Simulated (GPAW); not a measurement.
# GaP (P6_3mc) in GPAW: notebook

One crystal, GaP, is run at these levels: LDA; tasks: single point.

Program: GPAW 26.7.0. These are calculated values, not measurements. Logs are shortened: lines on timing, memory, paths and dates and some standing lists are left out, and cuts for length are marked. The log counts tension as positive stress, the text compression.

**1. The structure**

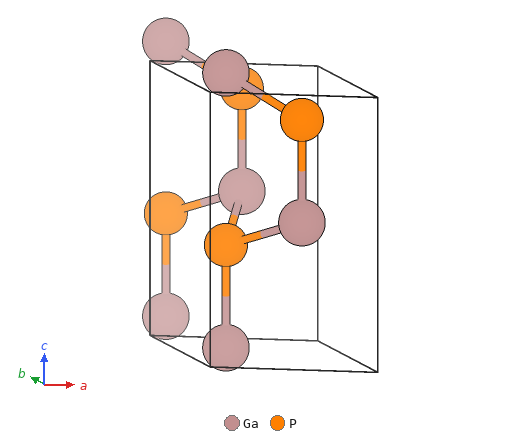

The structure, seen slightly off an axis (gallium pink, phosphorus orange).

Measurements of this composition are mostly on another form, of space group No. 216.

**2. Single point, LDA (cell strained at random at fixed volume)**

File run.py:

```python
from ase.dft.bandgap import bandgap
from ase.io import read, write
from ase.units import GPa
from gpaw import GPAW, PW

atoms = read('GaP.cif')

calc = GPAW(mode=PW(450),
            xc='LDA',
            kpts={'size': (7, 6, 4), 'gamma': True},
            occupations={'name': 'fermi-dirac', 'width': 0.01},
            nbands=18,
            convergence={'density': 1e-05, 'energy': 1e-05},
            maxiter=150,
            txt='gpaw.txt')
atoms.calc = calc
energy = atoms.get_potential_energy()
forces = atoms.get_forces()
stress = atoms.get_stress()
calc.write('gs.gpw')
write('result.traj', atoms)
print(f'Energy: {energy:.6f} eV')
print('Forces (eV/A):')
print(forces.round(4))
print('Stress (GPa):', (stress / GPa).round(3))
print('Fermi level:', round(calc.get_fermi_level(), 4), 'eV')
print(f'Gap: {bandgap(calc)[0]:.4f} eV, direct: {bandgap(calc, direct=True)[0]:.4f} eV')
```

File GaP.cif:

```cif
data_GaP
_cell_length_a 3.84469628
_cell_length_b 3.85986319
_cell_length_c 6.26708462
_cell_angle_alpha 88.06025733
_cell_angle_beta 89.13479366
_cell_angle_gamma 60.55602493
_space_group_name_H-M_alt 'P1'
_space_group_name_Hall 'P 1'
_space_group_IT_number 1
loop_
_space_group_symop_operation_xyz
'x,y,z'
loop_
_atom_site_label
_atom_site_type_symbol
_atom_site_symmetry_multiplicity
_atom_site_Wyckoff_symbol
_atom_site_fract_x
_atom_site_fract_y
_atom_site_fract_z
_atom_site_occupancy
Ga1 Ga 1 a 0.3333333333 0.3333333333 0.0000544900 1
Ga2 Ga 1 a 0.6666666667 0.6666666667 0.5000544900 1
P1 P 1 a 0.3333333333 0.3333333333 0.3739455100 1
P2 P 1 a 0.6666666667 0.6666666667 0.8739455100 1
```

Potentials or basis: the program's PAW data sets (release 1.2.1) made for this functional, pw.

The run is started by

```bash
> OMP_NUM_THREADS=1 python run.py
```

gpaw.txt:

```text
__  _  _
 | _ |_)|_||  |
 |__||  | ||/\| - 26.7.0

Input parameters:
  mode=PW(ecut=450.00000000000006),
  convergence={'density': 1e-05, 'energy': 1e-05},
  kpts=MonkhorstPack(size=(7, 6, 4), gamma=True),
  maxiter=150,
  nbands=18,
  occupations=Occupations(name='fermi-dirac', width=0.01),
  xc=XC(name='LDA')

Diagonalizing LCAO Hamiltonian
Converting LCAO to pw mode

             P

             Ga
       P

       Ga

Atoms  # Å, Bohr magnetons
|   | symbol |        x |        y |        z |    initial magnetic moments |
|---|--------|----------|----------|----------|-----------------------------|
| 0 |     Ga | 1.914038 | 1.120447 | 0.000341 | ( 0.0000,  0.0000,  0.0000) |
| 1 |     Ga | 3.875387 | 2.335972 | 3.132083 | ( 0.0000,  0.0000,  0.0000) |
| 2 |      P | 1.949421 | 1.191552 | 2.342202 | ( 0.0000,  0.0000,  0.0000) |
| 3 |      P | 3.910770 | 2.407077 | 5.473943 | ( 0.0000,  0.0000,  0.0000) |

Unit cell  # Å
| periodic |        x |        y |        z |  lengths |    angles |
|----------|----------|----------|----------|----------|-----------|
|      yes | 3.844696 | 0.000000 | 0.000000 | 3.844696 | 88.060257 |
|      yes | 1.897402 | 3.361311 | 0.000000 | 3.859863 | 89.134794 |
|      yes | 0.094634 | 0.190175 | 6.263484 | 6.267085 | 60.556025 |

Number of symmetries: 1
Symmetry operations  # r_c * U_cc + t_c -> r_c
|   | kind |            matrix            |
|---|------|------------------------------|
| 0 |  E   |  1, 0, 0,  0, 1, 0,  0, 0, 1 |

BZ-sampling:
  Number of BZ points: 168
  Number of IBZ points: 86

  Monkhorst-Pack size: [7, 6, 4]
  Monkhorst-Pack shift: [0.0, 0.08333333333333333, 0.125]

K-points  # in reciprocal-cell coordinates
|     |                                coordinates |     weight |
|-----|--------------------------------------------|------------|
|   0 | (  0.00000000,   0.00000000,   0.00000000) | 0.00595238 |
|   1 | (  0.00000000,   0.00000000,   0.25000000) | 0.01190476 |
|   2 | (  0.00000000,   0.00000000,   0.50000000) | 0.00595238 |
|   3 | (  0.00000000,   0.16666667,  -0.25000000) | 0.01190476 |
|   4 | (  0.00000000,   0.16666667,   0.00000000) | 0.01190476 |
|   5 | (  0.00000000,   0.16666667,   0.25000000) | 0.01190476 |
|   6 | (  0.00000000,   0.16666667,   0.50000000) | 0.01190476 |
|   7 | (  0.00000000,   0.33333333,  -0.25000000) | 0.01190476 |
|   8 | (  0.00000000,   0.33333333,   0.00000000) | 0.01190476 |
|   9 | (  0.00000000,   0.33333333,   0.25000000) | 0.01190476 |
| ... |                                            |            |
|  85 | (  0.42857143,   0.50000000,   0.50000000) | 0.01190476 |

Plane wave coefficients: 1773
Cutoff: 450.00000000000006 eV

Spin-components: 1 (collinear spins)
Bands:           18
Projectors:      20
Spin-degeneracy: 2
Datatype:        complex128

Density:
  Valence electrons: 16.0
  Components: 1
  Grid points: [20 20 32]
  Charge: 0.0  # |e|

Potential:
  Grid points: [20 20 32]

species:
  Ga:
    name:    Gallium
    Z:       31.0
    valence: 3
    core:    28
    charge:  0.0  # [|e|]
    compensation charges:
      type: gauss
      rc: 0.37  # [Å]
      lmax: 2
    cutoffs:
      filter: 2.06  # [Å]
      core: 4.17  # [Å]
    projectors
    | kind |    occ | energy [eV] | rcut [Å] |
    |------|--------|-------------|----------|
    |   4s |  2.000 |      -9.167 |    1.164 |
    |   4p |  1.000 |      -2.734 |    1.164 |
    |    s |        |      18.045 |    1.164 |
    |    p |        |      24.478 |    1.164 |
    |    d |        |       0.000 |    1.164 |

    Using partial waves for Ga as LCAO basis

  P:
    name:    Phosphorus
    Z:       15.0
    valence: 5
    core:    10
    charge:  0.0  # [|e|]
    compensation charges:
      type: gauss
      rc: 0.30  # [Å]
      lmax: 2
    cutoffs:
      filter: 1.69  # [Å]
      core: 1.81  # [Å]
    projectors
    | kind |    occ | energy [eV] | rcut [Å] |
    |------|--------|-------------|----------|
    |   3s |  2.000 |     -14.015 |    0.953 |
    |   3p |  3.000 |      -5.596 |    0.953 |
    |    s |        |      13.197 |    0.953 |
    |    p |        |      21.615 |    0.953 |
    |    d |        |       0.000 |    0.953 |

    Using partial waves for P as LCAO basis

Reference energy: -124161.323821  # eV

eigensolver:
  PPCG
  Converge bands: occupied
  niter=2

density mixing:
  MSR1-Mixer
  Pratt-step length: 0.05
  Maximum mixing coefficient: 0.75
  Old densities: 10
  SVD Regularization: 0.005
  Good broyden scale: 1.0
  Trust region scale: 1.0
  Backstep threshold: 4.0
  History deletion threshold: 6.0
  Fourier metric: weight=20.0, sigma=0.015

occupation numbers:
  Fermi-Dirac:
    width: 0.0100  # eV

poisson solver:
  ecut: 3600.0000000000005  # eV

xc functional:
  name: None

convergence criteria:
- Maximum integral of absolute [dens]ity change: 1e-05 electrons / valence electron
- Maximum [total energy] change in last 3 cyles: 1e-05 eV / valence electron
- Maximum integral of absolute [eigenst]ate change: 4e-08 eV^2 / valence electron
maximum number of iterations: 150

SCF iterations
|iter     | |      energy | eigst |  dens |
|---------|-|-------------|-------|-------|
|iter:   1| |  -21.088802 | -0.27 |       |
|iter:   2| |  -21.018842 | -2.25 | -0.85 |
|iter:   3| |  -20.663442 | -1.87 | -0.88 |
|iter:   4| |  -20.657170 | -3.26 | -1.54 |
|iter:   5| |  -20.657097 | -4.42 | -2.12 |
|iter:   6| |  -20.657147c| -5.73 | -2.74 |
|iter:   7| |  -20.657144c| -6.64 | -3.56 |
|iter:   8| |  -20.657144c| -7.97c| -4.01 |
|iter:   9| |  -20.657144c| -8.50c| -4.63 |
|iter:  10| |  -20.657144c| -9.34c| -5.60c|

Converged in 10 steps
Energy contributions relative to reference atoms: (reference = -124161.323821)

Energy contributions:
  Kinetic:          48.387104
  Coulomb:         -42.736402
  Zero:              0.026274
  External:          0.000000
  Xc:              -26.334121
  Entropy:          -0.000000
  Spinorbit:         0.000000
  ----------------------------
  Free energy:     -20.657144
  Extrapolated:    -20.657144

dipole moment: (-0.185673, -0.372893, -12.489459)  # |e|*Ang

Fermi level: 5.280
Eigenvalues  # (at kpt = [0.000, 0.000, 0.000])
| band index |      eig [eV] | occ [0-2] |
|------------|---------------|-----------|
|          0 |        -7.791 |     2.000 |
|          1 |        -5.765 |     2.000 |
|          2 |        -2.005 |     2.000 |
|          3 |         3.461 |     2.000 |
|          4 |         3.507 |     2.000 |
|          5 |         4.618 |     2.000 |
[... 8 lines left out ...]
|         14 |        10.355 |     0.000 |
|         15 |        12.553 |     0.000 |
|        ... |               |           |
|         17 |        12.933 |     0.000 |

Gap: 1.054 eV
Transition (v -> c):
  (s=0, k=0, n=7, [0.00, 0.00, 0.00]) -> (s=0, k=0, n=8, [0.00, 0.00, 0.00])
No difference between direct/indirect transitions

Forces  # eV/Ang
|        x |        y |        z |
|----------|----------|----------|
| -0.15033 | -0.21433 | -0.14117 |  # Ga   0
| -0.02737 | -0.10893 | -0.15462 |  # Ga   1
|  0.01720 |  0.09797 |  0.15608 |  # P    2
|  0.16050 |  0.22529 |  0.13971 |  # P    3

Stress tensor  # eV/Ang^3
|         x |         y |         z |
|-----------|-----------|-----------|
|  0.006697 | -0.003901 |  0.004932 |
| -0.003901 |  0.015200 |  0.009681 |
|  0.004932 |  0.009681 | -0.008985 |

# Writing to gs.gpw (mode='')
```

Wall time 39 s (1 thread of Arm Neoverse V1, shared host); peak memory 0.21 GiB.

What came out:

- Free energy: -20.6571 eV
- Pressure: -0.7 GPa
- Largest force: 0.310 eV/Å
- Band gap on the k mesh: 1.05 eV, direct

Forces in eV/Å, atoms in the order of the input:
```
Ga  -0.150 -0.214 -0.141
Ga  -0.027 -0.109 -0.155
P    0.017  0.098  0.156
P    0.160  0.225  0.140
```

Stress tensor (GPa, compression positive):
```
-1.07  0.62 -0.79
 0.62 -2.44 -1.55
-0.79 -1.55  1.44
```

Caveat: the cutoff is short for stress and forces, so pressures can be off by a GPa or more; an odd mesh through Γ misses points on the zone boundary, where band edges often lie.

**3. Single point, LDA**

Changes to run.py since step 2:

```diff
@@ -1,3 +1,4 @@
 from ase.dft.bandgap import bandgap
-from ase.io import read, write
+from ase.io import write
+from ase.spacegroup import crystal
 from ase.units import GPa
@@ -5,7 +6,14 @@
 
-atoms = read('GaP.cif')
+# Ga 2b
+# P 2b
+atoms = crystal(['Ga', 'P'],
+                basis=[[0.3333333333, 0.6666666667, 0.00005449],
+                       [0.3333333333, 0.6666666667, 0.37394551]],
+                spacegroup=186, setting=1,  # P6_3mc
+                cellpar=[3.84171888, 3.84171888, 6.33293273, 90.0, 90.0, 120.0],
+                primitive_cell=True)
 
-calc = GPAW(mode=PW(450),
+calc = GPAW(mode=PW(400),
             xc='LDA',
-            kpts={'size': (7, 6, 4), 'gamma': True},
+            kpts={'size': (7, 7, 4), 'gamma': True},
             occupations={'name': 'fermi-dirac', 'width': 0.01},
```

Potentials or basis: the program's PAW data sets (release 1.2.1) made for this functional, pw.

The run is started by

```bash
> OMP_NUM_THREADS=1 python run.py
```

gpaw.txt:

```text
__  _  _
 | _ |_)|_||  |
 |__||  | ||/\| - 26.7.0

Input parameters:
  mode=PW(ecut=400.0),
  convergence={'density': 1e-05, 'energy': 1e-05},
  kpts=MonkhorstPack(size=(7, 7, 4), gamma=True),
  maxiter=150,
  nbands=18,
  occupations=Occupations(name='fermi-dirac', width=0.01),
  xc=XC(name='LDA')

Diagonalizing LCAO Hamiltonian
Converting LCAO to pw mode

            P

            Ga
        P

        Ga

Atoms  # Å, Bohr magnetons
|   | symbol |         x |        y |        z |    initial magnetic moments |
|---|--------|-----------|----------|----------|-----------------------------|
| 0 |     Ga | -0.000000 | 2.218017 | 0.000345 | ( 0.0000,  0.0000,  0.0000) |
| 1 |     Ga |  1.920859 | 1.109009 | 3.166811 | ( 0.0000,  0.0000,  0.0000) |
| 2 |      P | -0.000000 | 2.218017 | 2.368172 | ( 0.0000,  0.0000,  0.0000) |
| 3 |      P |  1.920859 | 1.109009 | 5.534638 | ( 0.0000,  0.0000,  0.0000) |

Unit cell  # Å
| periodic |         x |        y |        z |  lengths |     angles |
|----------|-----------|----------|----------|----------|------------|
|      yes |  3.841719 | 0.000000 | 0.000000 | 3.841719 |  90.000000 |
|      yes | -1.920859 | 3.327026 | 0.000000 | 3.841719 |  90.000000 |
|      yes |  0.000000 | 0.000000 | 6.332933 | 6.332933 | 120.000000 |

Number of symmetries: 6
Symmetry operations  # r_c * U_cc + t_c -> r_c
|   | kind |            matrix            |
|---|------|------------------------------|
| 0 |  σ   |  1, 1, 0,  0,-1, 0,  0, 0, 1 |
| 1 |  E   |  1, 0, 0,  0, 1, 0,  0, 0, 1 |
| 2 |  C3  |  0, 1, 0, -1,-1, 0,  0, 0, 1 |
| 3 |  σ   |  0,-1, 0, -1, 0, 0,  0, 0, 1 |
| 4 |  σ   | -1, 0, 0,  1, 1, 0,  0, 0, 1 |
| 5 |  C3  | -1,-1, 0,  1, 0, 0,  0, 0, 1 |

BZ-sampling:
  Number of BZ points: 196
  Number of IBZ points: 28

  Monkhorst-Pack size: [7, 7, 4]
  Monkhorst-Pack shift: [0.0, 0.0, 0.125]

K-points  # in reciprocal-cell coordinates
|     |                                coordinates |     weight |
|-----|--------------------------------------------|------------|
|   0 | (  0.00000000,   0.00000000,   0.00000000) | 0.00510204 |
|   1 | (  0.00000000,   0.00000000,   0.25000000) | 0.01020408 |
|   2 | (  0.00000000,   0.00000000,   0.50000000) | 0.00510204 |
|   3 | (  0.14285714,   0.00000000,  -0.25000000) | 0.03061224 |
|   4 | (  0.14285714,   0.00000000,   0.00000000) | 0.03061224 |
|   5 | (  0.14285714,   0.00000000,   0.25000000) | 0.03061224 |
|   6 | (  0.14285714,   0.00000000,   0.50000000) | 0.03061224 |
|   7 | (  0.28571429,  -0.14285714,   0.00000000) | 0.03061224 |
|   8 | (  0.28571429,  -0.14285714,   0.25000000) | 0.06122449 |
|   9 | (  0.28571429,  -0.14285714,   0.50000000) | 0.03061224 |
| ... |                                            |            |
|  27 | (  0.42857143,   0.42857143,   0.50000000) | 0.03061224 |

Plane wave coefficients: 1496
Cutoff: 400.0 eV

Spin-components: 1 (collinear spins)
Bands:           18
Projectors:      20
Spin-degeneracy: 2
Datatype:        complex128

Density:
  Valence electrons: 16.0
  Components: 1
  Grid points: [18 18 30]
  Charge: 0.0  # |e|

Potential:
  Grid points: [18 18 30]

species:
  Ga:
    name:    Gallium
    Z:       31.0
    valence: 3
    core:    28
    charge:  0.0  # [|e|]
    compensation charges:
      type: gauss
      rc: 0.37  # [Å]
      lmax: 2
    cutoffs:
      filter: 2.06  # [Å]
      core: 4.17  # [Å]
    projectors
    | kind |    occ | energy [eV] | rcut [Å] |
    |------|--------|-------------|----------|
    |   4s |  2.000 |      -9.167 |    1.164 |
    |   4p |  1.000 |      -2.734 |    1.164 |
    |    s |        |      18.045 |    1.164 |
    |    p |        |      24.478 |    1.164 |
    |    d |        |       0.000 |    1.164 |

    Using partial waves for Ga as LCAO basis

  P:
    name:    Phosphorus
    Z:       15.0
    valence: 5
    core:    10
    charge:  0.0  # [|e|]
    compensation charges:
      type: gauss
      rc: 0.30  # [Å]
      lmax: 2
    cutoffs:
      filter: 1.69  # [Å]
      core: 1.81  # [Å]
    projectors
    | kind |    occ | energy [eV] | rcut [Å] |
    |------|--------|-------------|----------|
    |   3s |  2.000 |     -14.015 |    0.953 |
    |   3p |  3.000 |      -5.596 |    0.953 |
    |    s |        |      13.197 |    0.953 |
    |    p |        |      21.615 |    0.953 |
    |    d |        |       0.000 |    0.953 |

    Using partial waves for P as LCAO basis

Reference energy: -124161.323821  # eV

eigensolver:
  PPCG
  Converge bands: occupied
  niter=2

density mixing:
  MSR1-Mixer
  Pratt-step length: 0.05
  Maximum mixing coefficient: 0.75
  Old densities: 10
  SVD Regularization: 0.005
  Good broyden scale: 1.0
  Trust region scale: 1.0
  Backstep threshold: 4.0
  History deletion threshold: 6.0
  Fourier metric: weight=20.0, sigma=0.015

occupation numbers:
  Fermi-Dirac:
    width: 0.0100  # eV

poisson solver:
  ecut: 3200.0  # eV

xc functional:
  name: None

convergence criteria:
- Maximum integral of absolute [dens]ity change: 1e-05 electrons / valence electron
- Maximum [total energy] change in last 3 cyles: 1e-05 eV / valence electron
- Maximum integral of absolute [eigenst]ate change: 4e-08 eV^2 / valence electron
maximum number of iterations: 150

SCF iterations
|iter     | |      energy | eigst |  dens |
|---------|-|-------------|-------|-------|
|iter:   1| |  -21.113481 | -0.27 |       |
|iter:   2| |  -21.044106 | -2.25 | -0.85 |
|iter:   3| |  -20.691193 | -1.87 | -0.88 |
|iter:   4| |  -20.684951 | -3.27 | -1.54 |
|iter:   5| |  -20.684880 | -4.42 | -2.12 |
|iter:   6| |  -20.684930c| -5.75 | -2.74 |
|iter:   7| |  -20.684929c| -6.70 | -3.62 |
|iter:   8| |  -20.684928c| -7.78c| -3.97 |
|iter:   9| |  -20.684928c| -8.39c| -4.60 |
|iter:  10| |  -20.684928c| -9.28c| -5.57c|

Converged in 10 steps
Energy contributions relative to reference atoms: (reference = -124161.323821)

Energy contributions:
  Kinetic:          48.260259
  Coulomb:         -42.645789
  Zero:              0.022564
  External:          0.000000
  Xc:              -26.321962
  Entropy:          -0.000000
  Spinorbit:         0.000000
  ----------------------------
  Free energy:     -20.684928
  Extrapolated:    -20.684928

dipole moment: (-0.000026, -0.000047, -12.718900)  # |e|*Ang

Fermi level: 5.255
Eigenvalues  # (at kpt = [0.000, 0.000, 0.000])
| band index |      eig [eV] | occ [0-2] |
|------------|---------------|-----------|
|          0 |        -7.790 |     2.000 |
|          1 |        -5.857 |     2.000 |
|          2 |        -1.985 |     2.000 |
|          3 |         3.564 |     2.000 |
|          4 |         3.564 |     2.000 |
|          5 |         4.628 |     2.000 |
[... 8 lines left out ...]
|         14 |        10.295 |     0.000 |
|         15 |        12.695 |     0.000 |
|        ... |               |           |
|         17 |        12.948 |     0.000 |

Gap: 1.247 eV
Transition (v -> c):
  (s=0, k=0, n=7, [0.00, 0.00, 0.00]) -> (s=0, k=0, n=8, [0.00, 0.00, 0.00])
No difference between direct/indirect transitions

Forces  # eV/Ang
|        x |        y |        z |
|----------|----------|----------|
|  0.00000 |  0.00000 |  0.00122 |  # Ga   0
| -0.00000 | -0.00000 |  0.00123 |  # Ga   1
|  0.00000 |  0.00000 | -0.00124 |  # P    2
|  0.00000 |  0.00000 | -0.00124 |  # P    3

Stress tensor  # eV/Ang^3
|         x |         y |         z |
|-----------|-----------|-----------|
|  0.004678 |  0.000000 | -0.000000 |
|  0.000000 |  0.004678 | -0.000000 |
| -0.000000 | -0.000000 |  0.005270 |

# Writing to gs.gpw (mode='')
```

stdout:

```text
Energy: -20.684928 eV
Forces (eV/A):
[[ 0.      0.      0.0012]
 [-0.     -0.      0.0012]
 [ 0.      0.     -0.0012]
 [ 0.      0.     -0.0012]]
Stress (GPa): [ 0.749  0.749  0.844 -0.    -0.     0.   ]
Fermi level: 5.2549 eV
Gap: 1.2471 eV, direct: 1.2471 eV
```

Wall time 15 s (1 thread of Arm Neoverse V1, shared host); peak memory 0.15 GiB.

The run converged, but some of its settings lie outside the range that counts as converged, so its numbers aren't taken as properties of the crystal.

What came out:

| Property | Result |
| --- | --- |
| Free energy | -20.6849 eV |
| Pressure | -0.8 GPa |
| Band gap on the k mesh | 1.25 eV, direct |

Caveat: the cutoff is short for stress and forces, so pressures can be off by a GPa or more; an odd mesh through Γ misses points on the zone boundary, where band edges often lie.
